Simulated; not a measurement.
## Nudged elastic band, with input and output: Sn$_{4}$O$_{8}$F (charge −1) (part 2 of 2)

The same run, continued: Sn$_{4}$O$_{8}$F (defect cell, 13 atoms in the cell, total charge −1); DFT PBE, scalar-relativistic, plane waves, PAW, no spin polarisation; cutoff 420 eV, 3×3×3 k-mesh, Gaussian smearing of 0.02 eV. The structure derives from a Materials Project entry. It belongs to a series of runs on one base structure; here: climbing-image band for the jump of F by 1.63 A.

Geometry of the input (Å; fractional positions):
```
-4.8265  0.0000  3.2382
4.8265  0.0000  3.2382
0.0000  4.8284  -3.2382
Sn 0.2516  0.7504  0.5185
Sn 0.7182  0.2469  0.4814
Sn -0.0003  0.0320  0.0153
Sn 0.5032  0.4984  -0.0145
O  -0.0657  0.3281  0.2630
O  0.4929  0.7961  0.3135
O  0.9538  0.7812  0.2108
O  0.4217  0.1983  0.1199
O  0.5648  0.8144  0.8788
O  0.0569  0.2572  0.7896
O  0.9687  0.6930  0.6865
O  0.5503  0.1853  0.7360
F  0.3671  0.3813  0.4984
```

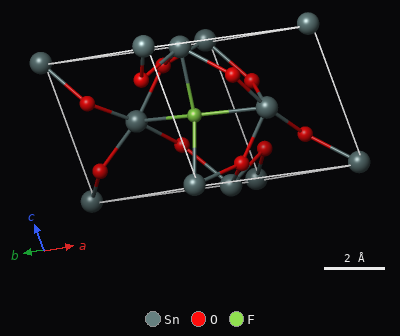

Fig. 1: The input geometry (ball-and-stick view of the cell of the calculation, seen at an oblique angle).

```
SCF converged after 7 iterations
Free energy (F): -29430.022368 eV
Harris-Foulkes:  -29430.022368 eV  (|F-HF|=7.98e-8)
Internal energy: -29430.022345 eV  (E = F + TS)
E sigma→0 (E₀):  -29430.022357 eV
Entropy (-TS):   -0.000023 eV (-0.002 meV/atom)
Fermi energy:    10.073272 eV
--- Per-component energies (eV) ---
  E_band       = -232.024379
  E_kinetic    = 2385.046146
  E_local      = -6028.938632  (includes V_loc(G=0)·N_el)
  E_nonlocal   = 343.811299
  E_hartree    = 3076.652367
  E_xc         = -2198.694213
  E_vxc        = -1241.848300  (∫ρ·V_xc dr)
  E_paw        = -18057.154631  (= ΣΔE_a)
  E_vpaw       = -1843.419941  (= ΣTr[D̂ρ^β])
  E_aug_tail   = 0.021704  (compensation charges beyond the density's cutoff)
  E_ewald      = -8950.766387
  E_smearing   = -0.000023  (= −TS)
  E_closure    = 0.000000  (closes the sum)
  E_deformation_potential = -17.528829  (in the stress; not in F)
  Σ components = -29430.022368   (vs F -29430.022368, Δ=0.00e0)
--- Forces (eV/Å), atoms counted from 1 ---
  atom   1  Sn    -0.00000112    -0.00000244     0.00000226
  atom   2  Sn    -0.00000109    -0.00000244    -0.00000238
  atom   3  Sn     0.00029137     0.01067474     0.00149535
  atom   4  Sn    -0.00028884    -0.01066824    -0.00149527
  atom   5  O     -0.01743462     0.00193591    -0.00085214
  atom   6  O     -0.00039286     0.03273091     0.00091003
  atom   7  O      0.01381769     0.00609133     0.00170780
  atom   8  O      0.01319211     0.00475010    -0.00215895
  atom   9  O     -0.01381696    -0.00609154    -0.00170973
  atom  10  O     -0.01319111    -0.00474985     0.00216088
  atom  11  O      0.00039690    -0.03272617    -0.00091032
  atom  12  O      0.01742705    -0.00194081     0.00085245
  atom  13  F      0.00000090    -0.00000046     0.00000011
  max |Σ_I F_I| component: 1.04e-6 eV/Å
--- Band table (eV; the first three rows and the last of 14) ---
  k-point 0: bands = ["-12.1725", "-11.7964", "-11.6357", "-11.6123", "-11.2850", "-11.2730", "-11.0940", "-11.0812", "-11.0810", "-11.0268", "-10.9987", "-10.9737", "-10.9661", "-10.9181", "-10.8741", "-10.8630", "-10.8590", "-10.8432", "-10.7905", "-10.7456", "-10.6986", "-8.9471", "-7.7377", "-7.6852", "-7.4679", "-7.3516", "-6.3592", "-6.3259", "-6.2072", "1.2109", "1.5618", "1.5676", "4.1511", "4.5941", "4.7981", "5.3807", "5.4683", "6.2494", "6.3546", "6.5473", "6.9076", "6.9629", "7.1086", "7.4407", "7.4672", "7.5796", "7.7698", "8.0209", "8.2381", "8.3445", "8.5635", "8.7632", "8.8778", "8.9312", "9.3045", "9.9976", "10.1117", "13.6025", "13.9666", "14.5651", "15.2086", "16.6182", "17.7511", "18.0538", "19.1364", "19.2284", "19.3358", "19.7906", "20.4331"]
  k-point 1: bands = ["-12.1737", "-11.7272", "-11.7185", "-11.6245", "-11.3746", "-11.1292", "-11.1200", "-11.0787", "-11.0282", "-10.9989", "-10.9771", "-10.9668", "-10.9482", "-10.9241", "-10.9161", "-10.8884", "-10.8451", "-10.8423", "-10.7992", "-10.7611", "-10.6127", "-8.8552", "-8.0766", "-7.9200", "-7.7700", "-7.0296", "-6.4074", "-6.1759", "-6.0860", "1.8788", "2.1512", "2.2510", "3.5712", "4.1470", "4.3754", "5.0052", "5.2110", "5.6896", "5.8435", "6.3637", "6.6828", "6.7378", "7.1395", "7.2750", "7.7060", "7.7410", "8.1161", "8.2177", "8.2374", "8.3565", "8.5241", "8.6533", "8.7662", "9.1136", "9.1565", "9.7022", "12.0924", "13.9686", "14.3730", "14.5785", "15.6724", "16.3523", "16.9276", "17.5577", "19.2091", "19.3548", "19.4547", "20.1952", "20.4138"]
  k-point 2: bands = ["-12.1310", "-11.6570", "-11.5923", "-11.4709", "-11.3598", "-11.3070", "-11.1767", "-11.1444", "-11.0782", "-11.0579", "-11.0139", "-11.0070", "-10.9678", "-10.9640", "-10.9257", "-10.8768", "-10.8445", "-10.8279", "-10.8197", "-10.7804", "-10.6586", "-8.7562", "-8.0650", "-7.5943", "-7.3196", "-7.1818", "-6.6797", "-6.3482", "-6.2940", "1.7937", "1.9564", "2.2736", "4.1831", "4.8797", "4.9182", "5.3038", "5.3315", "5.5676", "5.8664", "6.2301", "6.3255", "6.3669", "6.8055", "7.0413", "7.2576", "7.5488", "7.6830", "8.0574", "8.2002", "8.4274", "8.6130", "8.6571", "8.7398", "8.7945", "9.2888", "10.0286", "12.1465", "13.6763", "14.4366", "14.8462", "16.0901", "17.1488", "17.5280", "17.8725", "18.4227", "19.1408", "19.3926", "19.8569", "19.9773"]
  k-point 13: bands = ["-12.1041", "-11.7448", "-11.6518", "-11.6029", "-11.4484", "-11.2779", "-11.1109", "-11.0795", "-11.0268", "-11.0041", "-10.9798", "-10.9707", "-10.9656", "-10.9259", "-10.9203", "-10.8795", "-10.8453", "-10.8386", "-10.7936", "-10.7739", "-10.5994", "-8.5152", "-7.9942", "-7.8074", "-7.6398", "-7.3804", "-6.7558", "-6.2651", "-6.1356", "1.9758", "2.4468", "2.8533", "3.9159", "4.3410", "4.6074", "4.9245", "5.5069", "5.9680", "6.0261", "6.0309", "6.3856", "6.6865", "6.7302", "7.0479", "7.2635", "7.4622", "7.8950", "7.9763", "8.0708", "8.1248", "8.1324", "8.2132", "8.6081", "9.0656", "9.2590", "9.9548", "12.7117", "14.0848", "14.3169", "14.9918", "15.8525", "16.6882", "17.4090", "17.6621", "18.7513", "19.3913", "19.3917", "20.0863", "20.4813"]
this run last wrote the band of iteration 5 to [file]
--- NEB band (7 images, 5 band iterations, 238 SCF iterations) ---
  forward barrier  = 0.098851 eV
  backward barrier = 0.098851 eV
  lagrangian_above_aufbau_ev (what the smearing adds, to first order; not taken off the barriers): saddle image -0.000002 eV, end points -0.000000 and -0.000000 eV
  climbing image's point = of an order that was not read
  energies are F+E_penalty+E_count in eV, relative to image 0
  image     s (Å)  Δ vs image 0  max|band force component| (eV/Å)
      0    0.0000      0.000000                                 —
      1    0.3441      0.026826                          2.914e-2
      2    0.6882      0.075847                          2.209e-2
  *   3    1.0322      0.098851                          3.273e-2
      4    1.3762      0.075847                          2.209e-2
      5    1.7202      0.026825                          2.913e-2
      6    2.0644     -0.000000                                 —
  climbing-image geometry (image 3):
  cell:  # Å, volume = 150.9258 Å³
    - [-4.8265176449, 0.0, 3.2381666583]
    - [4.8265176449, 0.0, 3.2381666583]
    - [0.0, 4.828367602, -3.2381666583]
  atoms:
    - { symbol: Sn, position: [0.2499999924112073, 0.7500000510295557, 0.5000000309863961] }
    - { symbol: Sn, position: [0.7499999875770931, 0.2500000482559006, 0.5000000394617239] }
    - { symbol: Sn, position: [0.005556007317890642, 0.0233465875008384, 0.02891347599784969] }
    - { symbol: Sn, position: [0.49444395756049475, 0.4766534006477626, -0.028913521045829102] }
    - { symbol: O, position: [-0.07259837628701248, 0.32344654387575006, 0.2508301223319082] }
    - { symbol: O, position: [0.4975968859006004, 0.7995033548721779, 0.29712328461175713] }
    - { symbol: O, position: [0.9366774592053079, 0.7402955197516393, 0.18112473314891786] }
    - { symbol: O, position: [0.4408537836873701, 0.24452996628045262, 0.18119138085492595] }
    - { symbol: O, position: [0.5633225322703364, 0.7597044391530186, 0.8188751817833732] }
    - { symbol: O, position: [0.05914617293638186, 0.25546996418073625, 0.8188085428734507] }
    - { symbol: O, position: [1.002403090690469, 0.7004966468528111, 0.7028766756313543] }
    - { symbol: O, position: [0.5725984688808156, 0.17655356204223738, 0.7491700830458977] }
    - { symbol: F, position: [0.25000003784904673, 0.24999991555712023, 0.4999999703182746] }
```

The last band as extended XYZ (Å, eV, eV/Å)
```
13
Lattice="-4.8265 0.0000 3.2382 4.8265 0.0000 3.2382 0.0000 4.8284 -3.2382" Properties=species:S:1:pos:R:3:forces:R:3 image=0 energy=-29430.12122
Sn    2.4075    2.5037    1.5654    0.0052  -0.0115  -0.0120
Sn   -2.2746    2.3245    1.5662   -0.0044   0.0114  -0.0133
Sn    0.1559    0.0741    0.0530   -0.0118  -0.0068   0.0122
Sn   -0.0234   -0.0698    3.2901    0.0110   0.0053   0.0115
O     1.9009    1.2699   -0.0019   -0.0002   0.0039   0.0004
O     1.4638    1.5138    3.1588   -0.0019   0.0019  -0.0014
O    -0.8330    1.0177    4.9360    0.0024  -0.0005   0.0014
O    -1.0785    0.5789    1.6194    0.0056   0.0008  -0.0001
O     1.2047    4.2434    1.6201   -0.0037   0.0001  -0.0016
O     0.9670    3.8126   -1.5398   -0.0023  -0.0007   0.0012
O    -1.3306    3.3146    3.1581    0.0018  -0.0023  -0.0010
O    -1.7619    3.5537   -0.0013   -0.0015  -0.0036   0.0008
F     0.0686    2.4066    0.8097   -0.0002   0.0019   0.0018
13
Lattice="-4.8265 0.0000 3.2382 4.8265 0.0000 3.2382 0.0000 4.8284 -3.2382" Properties=species:S:1:pos:R:3:forces:R:3 image=1 energy=-29430.09439
Sn    2.4202    2.4798    1.5763    0.0158   0.0197  -0.0163
Sn   -2.3311    2.3481    1.5765   -0.0160  -0.0219  -0.0165
Sn    0.1353    0.1088    0.0470    0.0009   0.0130  -0.0010
Sn   -0.0465   -0.1080    3.2849    0.0005  -0.0198  -0.0008
O     1.9269    1.2368    0.0070   -0.0154   0.0036  -0.0151
O     1.4643    1.4744    3.1624    0.0017   0.0289  -0.0079
O    -0.8393    1.0028    4.9069    0.0025   0.0279   0.0086
O    -1.0403    0.6707    1.6381   -0.0185  -0.0425  -0.0214
O     1.1274    4.1550    1.6381    0.0178   0.0441  -0.0197
O     0.9283    3.8248   -1.5691   -0.0040  -0.0252   0.0071
O    -1.3755    3.3531    3.1624    0.0011  -0.0260  -0.0081
O    -1.8364    3.5898    0.0072    0.0142  -0.0031  -0.0159
F     0.0446    2.4116    0.5276   -0.0005   0.0014   0.1071
13
Lattice="-4.8265 0.0000 3.2382 4.8265 0.0000 3.2382 0.0000 4.8284 -3.2382" Properties=species:S:1:pos:R:3:forces:R:3 image=2 energy=-29430.04537
Sn    2.4213    2.4483    1.5962    0.0147   0.0194  -0.0135
Sn   -2.3766    2.3797    1.5963   -0.0151  -0.0208  -0.0137
Sn    0.1101    0.1313    0.0265    0.0027   0.0133   0.0020
Sn   -0.0655   -0.1313    3.2647   -0.0017  -0.0178  -0.0005
O     1.9268    1.2179    0.0069   -0.0110  -0.0047  -0.0145
O     1.4669    1.4470    3.1938   -0.0018   0.0267  -0.0085
O    -0.8798    0.9518    4.8716    0.0197   0.0388   0.0036
O    -0.9925    0.7750    1.6433   -0.0152  -0.0364  -0.0126
O     1.0367    4.0525    1.6431    0.0139   0.0367  -0.0108
O     0.9240    3.8757   -1.6047   -0.0204  -0.0365   0.0025
O    -1.4225    3.3808    3.1939    0.0038  -0.0248  -0.0100
O    -1.8821    3.6098    0.0068    0.0106   0.0053  -0.0134
F     0.0220    2.4133    0.2588    0.0001   0.0008   0.0895
13
Lattice="-4.8265 0.0000 3.2382 4.8265 0.0000 3.2382 0.0000 4.8284 -3.2382" Properties=species:S:1:pos:R:3:forces:R:3 image=3 energy=-29430.02237
Sn    2.4133    2.4142    1.6191    0.0000   0.0000   0.0000
Sn   -2.4133    2.4142    1.6191    0.0000   0.0000   0.0000
Sn    0.0859    0.1396    0.0000    0.0003   0.0107   0.0015
Sn   -0.0859   -0.1396    3.2382   -0.0003  -0.0107  -0.0015
O     1.9115    1.2111    0.0001   -0.0174   0.0019  -0.0009
O     1.4572    1.4346    3.2381   -0.0004   0.0327   0.0009
O    -0.9478    0.8745    4.8438    0.0138   0.0061   0.0017
O    -0.9476    0.8749    1.6327    0.0132   0.0047  -0.0022
O     0.9478    3.9538    1.6325   -0.0138  -0.0061  -0.0017
O     0.9476    3.9535   -1.6327   -0.0132  -0.0047   0.0022
O    -1.4572    3.3937    3.2382    0.0004  -0.0327  -0.0009
O    -1.9115    3.6173   -0.0001    0.0174  -0.0019   0.0009
F     0.0000    2.4142    0.0000    0.0000   0.0000   0.0000
13
Lattice="-4.8265 0.0000 3.2382 4.8265 0.0000 3.2382 0.0000 4.8284 -3.2382" Properties=species:S:1:pos:R:3:forces:R:3 image=4 energy=-29430.04537
Sn    2.4053    2.3801    1.6419   -0.0147  -0.0194   0.0135
Sn   -2.4499    2.4486    1.6419    0.0151   0.0208   0.0137
Sn    0.0655    0.1313   -0.0265    0.0017   0.0178   0.0005
Sn   -0.1101   -0.1313    3.2117   -0.0027  -0.0133  -0.0020
O     1.8821    1.2185   -0.0068   -0.0106  -0.0053   0.0134
O     1.4225    1.4476    3.2824   -0.0038   0.0248   0.0100
O    -1.0367    0.7758    4.8332   -0.0139  -0.0367   0.0108
O    -0.9240    0.9527    1.6047    0.0204   0.0365  -0.0025
O     0.8798    3.8766    1.6048   -0.0197  -0.0388  -0.0036
O     0.9925    4.0534   -1.6433    0.0152   0.0364   0.0126
O    -1.4669    3.3813    3.2826    0.0018  -0.0267   0.0085
O    -1.9268    3.6105   -0.0069    0.0110   0.0047   0.0145
F    -0.0220    2.4151   -0.2588   -0.0001  -0.0008  -0.0895
13
Lattice="-4.8265 0.0000 3.2382 4.8265 0.0000 3.2382 0.0000 4.8284 -3.2382" Properties=species:S:1:pos:R:3:forces:R:3 image=5 energy=-29430.09439
Sn    2.4063    2.3486    1.6619   -0.0158  -0.0197   0.0163
Sn   -2.4954    2.4803    1.6617    0.0160   0.0219   0.0165
Sn    0.0465    0.1080   -0.0468   -0.0005   0.0198   0.0008
Sn   -0.1353   -0.1088    3.1911   -0.0009  -0.0130   0.0010
O     1.8364    1.2385   -0.0072   -0.0142   0.0031   0.0159
O     1.3755    1.4753    3.3139   -0.0011   0.0260   0.0081
O    -1.1274    0.6734    4.8382   -0.0178  -0.0441   0.0197
O    -0.9283    1.0036    1.5691    0.0040   0.0252  -0.0071
O     0.8393    3.8256    1.5694   -0.0025  -0.0279  -0.0086
O     1.0403    4.1576   -1.6381    0.0185   0.0425   0.0214
O    -1.4643    3.3539    3.3139   -0.0017  -0.0289   0.0079
O    -1.9269    3.5916   -0.0070    0.0154  -0.0036   0.0151
F    -0.0446    2.4167   -0.5276    0.0005  -0.0014  -0.1071
13
Lattice="-4.8265 0.0000 3.2382 4.8265 0.0000 3.2382 0.0000 4.8284 -3.2382" Properties=species:S:1:pos:R:3:forces:R:3 image=6 energy=-29430.12122
Sn    2.4190    2.3246    1.6728   -0.0052   0.0115   0.0120
Sn   -2.5519    2.5039    1.6720    0.0044  -0.0114   0.0133
Sn    0.0234    0.0698   -0.0519   -0.0110  -0.0053  -0.0115
Sn   -0.1559   -0.0741    3.1852    0.0118   0.0067  -0.0122
O     1.7619    1.2746    0.0013    0.0015   0.0036  -0.0008
O     1.3306    1.5138    3.3182   -0.0018   0.0023   0.0010
O    -1.2047    0.5850    4.8563    0.0037  -0.0001   0.0016
O    -0.9670    1.0158    1.5398    0.0023   0.0007  -0.0012
O     0.8330    3.8107    1.5404   -0.0024   0.0005  -0.0014
O     1.0785    4.2494   -1.6194   -0.0056  -0.0008   0.0001
O    -1.4638    3.3146    3.3175    0.0019  -0.0019   0.0014
O    -1.9009    3.5585    0.0019    0.0002  -0.0039  -0.0004
F    -0.0686    2.4218   -0.8097    0.0002  -0.0019  -0.0018
```

Summary

- outcome: converged
- highest image above the start: 0.099 eV
- highest image above the end: 0.099 eV
- electrons treated: 112
- wall time: 3.1 min (CPU time 8.1 min)
- peak memory: 1.1 GiB

The order of the saddle point was not checked.

Hardware: 4 threads of Arm Neoverse V1. The host was shared with other jobs. The program was a development build.
